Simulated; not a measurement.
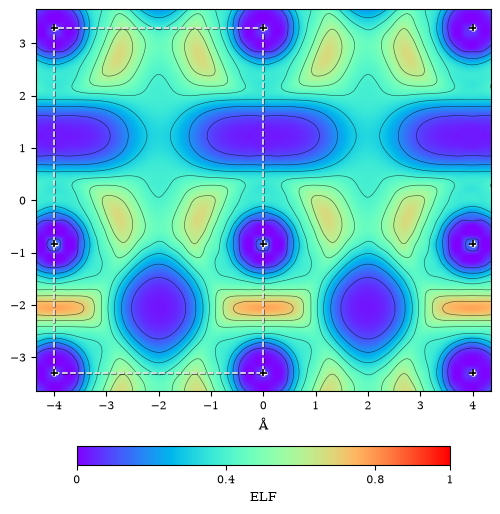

The electron localisation function on a plane through atoms (crosses mark nuclei in the plane).

All numbers below come from an electronic-structure code, DFT PBEsol, scalar-relativistic, plane waves, PAW.

Candidates:
A. Ge, a = 4.00 Å, b = 4.00 Å, c = 6.59 Å, α = 90.00°, β = 90.00°, γ = 120.00°. Space group P6₃/mmc; a cell that goes back to a database of computed crystals (as listed there, or changed since), not necessarily the ambient phase.
B. TiCo, a = 3.84 Å, b = 4.47 Å, c = 2.94 Å, α = 90.00°, β = 90.00°, γ = 90.00°. Space group Cmmm; a structure from a database of computed crystals, not necessarily the ambient phase; changed on purpose from its base cell (strain -0.1500 x Voigt [0, 0, 0, 0, 1, 0], atoms carried along); computed pressure about 2 GPa in this cell; spin-polarised.
C. Ag, a = 2.87 Å, b = 4.97 Å, c = 5.50 Å, α = 116.85°, β = 105.12°, γ = 90.00°. Space group P6₃/mmc.

### Which system is this?

Candidate A: Ge on the (100) plane of the conventional cell, which holds Ge. Ge–Ge (2.47 Å): the ELF peaks at about 0.75 between the atoms.

Wall time of the runs: PBEsol cell relaxation (4 atoms), 24 s on 2 threads; PBEsol single point (2 runs, 2 to 4 atoms), 61 to 87 s each on one thread. They ran on various AMD EPYC and Intel Xeon processors. The times give a sense of scale, and aren't a controlled comparison. The hosts were shared, so the times are rough. The program was a development build.
